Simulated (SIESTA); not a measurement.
**A series of single points on TaN**

System: TaN (2 atoms in the cell).
Method: Kohn-Sham DFT of a periodic cell, PBE, PseudoDojo 0.4 standard, converted to PSML, no spin polarisation (SIESTA 5.4.2).

The 7 runs differ only in the geometry, by an even scaling of the cell at fixed fractional positions. The structure derives from a Materials Project entry.

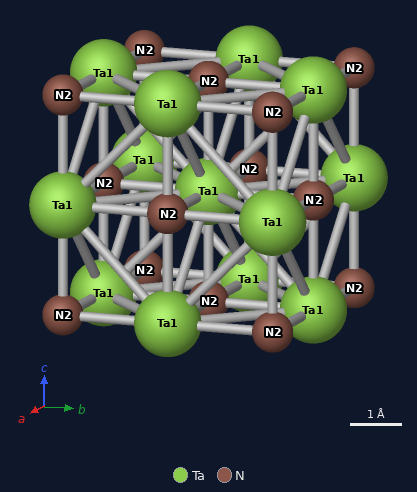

Figure 1. The structure of run 4 (ball-and-stick view of the cell 4 times as large as that of the calculation, set on its symmetry axes, seen slightly off an axis; atoms are numbered from 1 in the order of the input).

## Input of run 4
```
SystemName                      TaN
SystemLabel                     TaN
NumberOfSpecies                 2
NumberOfAtoms                   2
%block ChemicalSpeciesLabel
  1  73 Ta
  2   7 N
%endblock ChemicalSpeciesLabel

LatticeConstant                 1.0 Ang
%block LatticeVectors
     0.0000000000     2.2113230000     2.2113230000
     2.2113230000     0.0000000000     2.2113230000
     2.2113230000     2.2113230000     0.0000000000
%endblock LatticeVectors
AtomicCoordinatesFormat         Fractional
%block AtomicCoordinatesAndAtomicSpecies
     0.5000000000     0.5000000000     0.5000000000  1  Ta
     0.0000000000     0.0000000000     0.0000000000  2  N
%endblock AtomicCoordinatesAndAtomicSpecies

%block kgrid.MonkhorstPack
   10   0   0  0.0
    0  10   0  0.0
    0   0  10  0.0
%endblock kgrid.MonkhorstPack
XC.Functional                   GGA
XC.Authors                      PBE
PAO.BasisSize                   DZ
PAO.EnergyShift                 0.002 Ry
Mesh.Cutoff                     800 Ry
OccupationFunction              FD
ElectronicTemperature           0.05 eV
MaxSCFIterations                120
SCF.MustConverge                false
SCF.Mixer.Method                Pulay
SCF.Mixer.Weight                0.25
SCF.Mixer.History               8
SCF.DM.Tolerance                5.0e-05
SCF.H.Tolerance                 1.0e-03 eV
WriteForces                     true
Charge.Mulliken                 end
```

Command:
```bash
siesta < TaN.fdf > TaN.out 2>&1
```

Run 3 differs from it as follows:
```diff
-     0.0000000000     2.2113230000     2.2113230000
-     2.2113230000     0.0000000000     2.2113230000
-     2.2113230000     2.2113230000     0.0000000000
+     0.0000000000     2.1964814589     2.1964814589
+     2.1964814589     0.0000000000     2.1964814589
+     2.1964814589     2.1964814589     0.0000000000
```

## Results, with one run withheld

```csv
run,volume per atom (Å³),"free energy per atom, from the lowest run given (meV)",pressure (GPa)
1,10.164,120.12,41.65
2,10.381,71.24,30.97
3,10.597,?,?
4,10.813,13.20,12.64
5,11.030,1.51,4.76
6,11.246,0.00,−2.34
7,11.462,7.57,−8.81
```

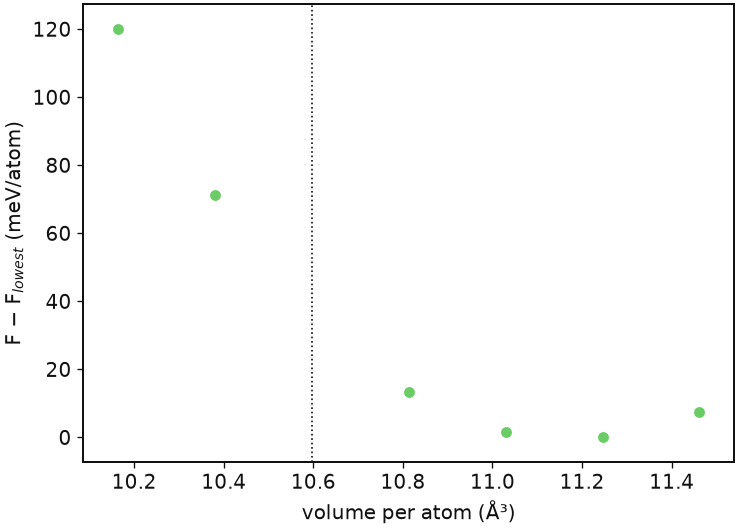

Figure 2. Free energy per atom of the runs given; the dotted line marks run 3.

What should run 3 give?

A cubic polynomial in V^(−2/3) (the Birch–Murnaghan form), fitted to the 6 runs given, misses them by at most 0.04 meV per atom. With x = V^(−2/3) − 0.20425 Å⁻², it reads F = 11.692 + 5913.9 x + 7.1194e+05 x² − 30705 x³ (meV per atom). At run 3 it gives 36.08 meV per atom, and the run itself gives 36.00. The slope of the fit gives a pressure −dF/dV of 21.35 GPa there, and the run prints 21.38 GPa. The fit has its minimum at 11.172 Å³ per atom, where V d²F/dV² gives 364 GPa: the bulk modulus at this level, since symmetry fixes the shape and the positions.

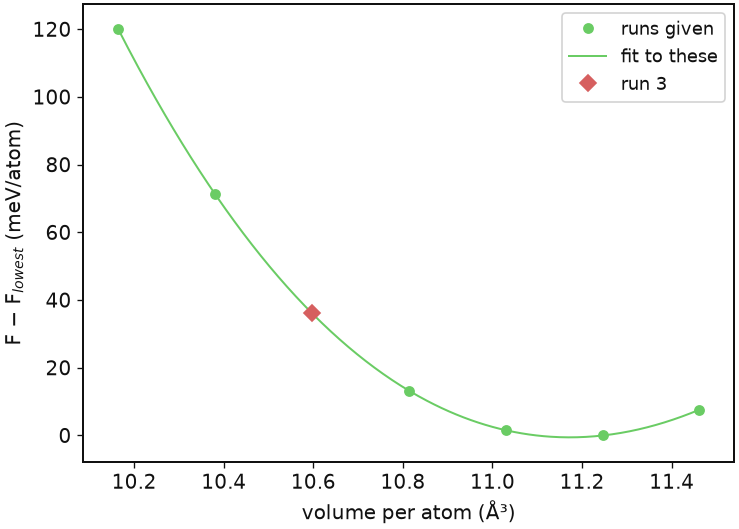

Figure 3. The fit and the withheld run.

## Some lines of the output (run 3)
```
[...]
outcell: Cell volume (Ang**3)        :     21.1940
stepf: Fermi-Dirac step function
siesta: Etot    =     -2049.285882
siesta: FreeEng =     -2049.291301
        iscf     Eharris(eV)        E_KS(eV)     FreeEng(eV)     dDmax    Ef(eV) dHmax(eV)
siesta: E_KS(eV) =            -2054.6577
siesta: E_KS - E_eggbox =     -2054.6577
siesta: Etot    =     -2054.657685
siesta: FreeEng =     -2054.664421
siesta:         Fermi =      -3.116277
siesta: Cell volume =         21.193985 Ang**3
    Orbital volume contribution        =           1.306487 eV
```

Notes: Points of doubt noted for this run: basis without polarisation orbitals; mulliken charges of long orbitals. Spin–orbit coupling is left out, which matters for Ta. With a small basis of atomic orbitals these values can differ much from converged plane-wave results.

Cost: 7 timed runs behind this (PBE single point; inputs of 2 atoms) took 35 to 41 s of wall time each (median 39 s), on one thread of Arm Neoverse V1. The hosts were shared, so the times are rough.
